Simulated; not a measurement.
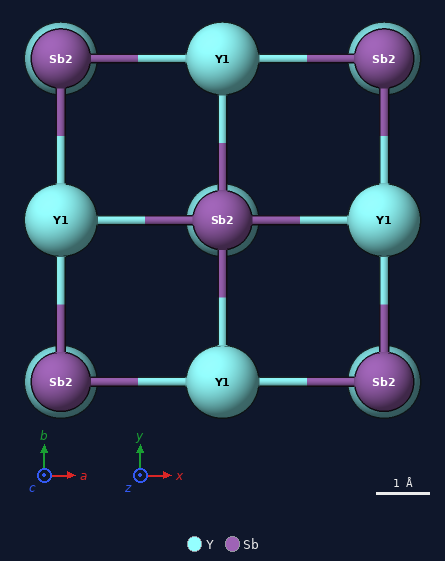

A scan of crystalline YSb (Fm-3m): the cell is strained along x and oppositely along y, with the atoms kept at their fractional coordinates. x, y and z are the Cartesian axes of the input. The picture shows the reference cell. The picture is a ball-and-stick view of the conventional cell (4 times the calculation's cell), seen along the c axis. Lengths and directions refer to the drawn axes.

Level of theory: DFT PBEsol, scalar-relativistic, plane waves, PAW. Settings: plane-wave cutoff 420 eV; k-point mesh 14 × 14 × 14; occupations gaussian; smearing width 0.15 eV; no spin polarisation. Energies (free energies at the smearing named) are counted from the cell as listed in its source, which wasn't relaxed.

```
CELL_PARAMETERS angstrom
0.00000 3.09500 3.09500
3.09500 0.00000 3.09500
3.09500 3.09500 0.00000
ATOMIC_POSITIONS crystal
Y 0.50000 0.50000 0.50000
Sb 0.00000 0.00000 0.00000
```

**Predict the energy profile (the strain: −0.0600, −0.0450, −0.0300, −0.0150, 0.0000, 0.0075, 0.0150, 0.0225, 0.0300, 0.0375, 0.0450, 0.0525, 0.0600).**

```csv
strain,E − E(ref) (meV/atom)
−0.0600,84.8
−0.0450,46.7
−0.0300,20.4
−0.0150,5.0
0.0000,0.0
0.0075,1.3
0.0150,5.0
0.0225,11.4
0.0300,20.4
0.0375,32.1
0.0450,46.7
0.0525,64.2
0.0600,84.8
```

Points that are alike by symmetry were computed once.

The lowest computed point lies at the strain 0.00 (0.0 meV/atom). The unrelaxed reference is under a pressure of −2.2 GPa. The distortion takes the space group from Fm-3m to Fmmm. At the strain −0.06 the cell of the drawing goes a 6.190 → 5.819 Å, b 6.190 → 6.561 Å.

As a plot (hollow markers are points alike by symmetry):

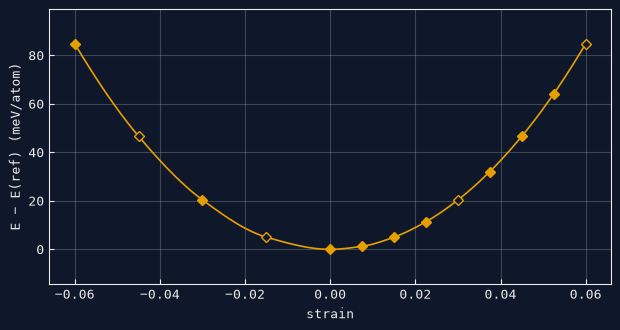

Cost: 9 of the runs behind this (PBEsol single point; inputs of 2 atoms) took 5.6 to 27 s of wall time each (median 20 s), on one thread of Arm Neoverse V1. Launch command: `dft run input.yaml --threads 1 --pin off --max-ram 2560MiB --backend cpu --events-out ev --progress --plain --runs-dir out`. The hosts were shared with other jobs. The program was a development build.
